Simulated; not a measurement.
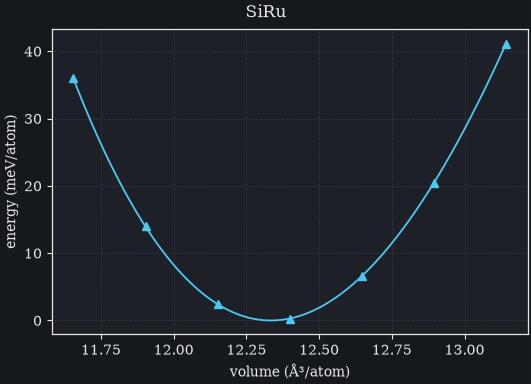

The picture above shows the energy against volume for SiRu, space group Pm-3m (No. 221).

Structure:
```
Ru Si
1.0
     2.91612    0.00000    0.00000
     0.00000    2.91612    0.00000
     0.00000    0.00000    2.91612
Ru Si
1 1
Direct
  0.00000 0.00000 0.00000
  0.50000 0.50000 0.50000
```

How it was computed, with an electronic-structure code: all-electron LAPW DFT, no spin polarisation; energies at scaled volumes of the given cell, shape and fractions fixed, counted from the fit's minimum, third-order Birch-Murnaghan fit. Level: PBEsol.

k mesh 9×9×9; occupations Fermi–Dirac; smearing width 0.05 eV; potentials all electron LAPW, scalar relativistic; program settings basis error eV/atom 0.0005.

This calculation gives: equilibrium volume 12.33 Å³/atom and bulk modulus 278 GPa.

Now Si is replaced by Ta on all its sites, which gives TaRu in the same structure. The second calculation uses k mesh 8×8×8. How do these quantities change?

The equilibrium volume rises from 12.33 to 15.51 Å³/atom (+26 %) and the bulk modulus falls from 278 to 271 GPa (−2.5 %).

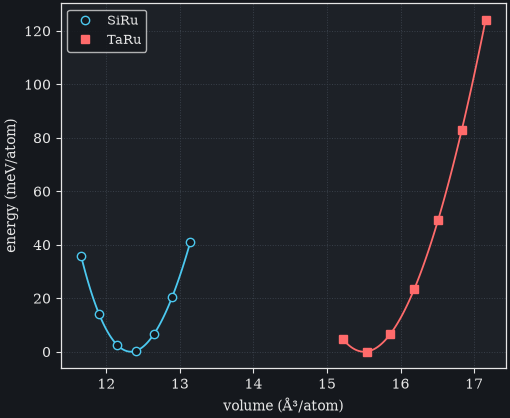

The two results together.

V0 and the bulk modulus come from third-order Birch–Murnaghan fits.

Cost: of two timed runs behind this (PBEsol equation of state; inputs of 2 atoms), the shorter took 27 s of wall time and the longer 2.9 min, on one thread of Arm Neoverse V1 or Intel Xeon 6975P-C (Granite Rapids). The hosts were shared, and the program was a development build.
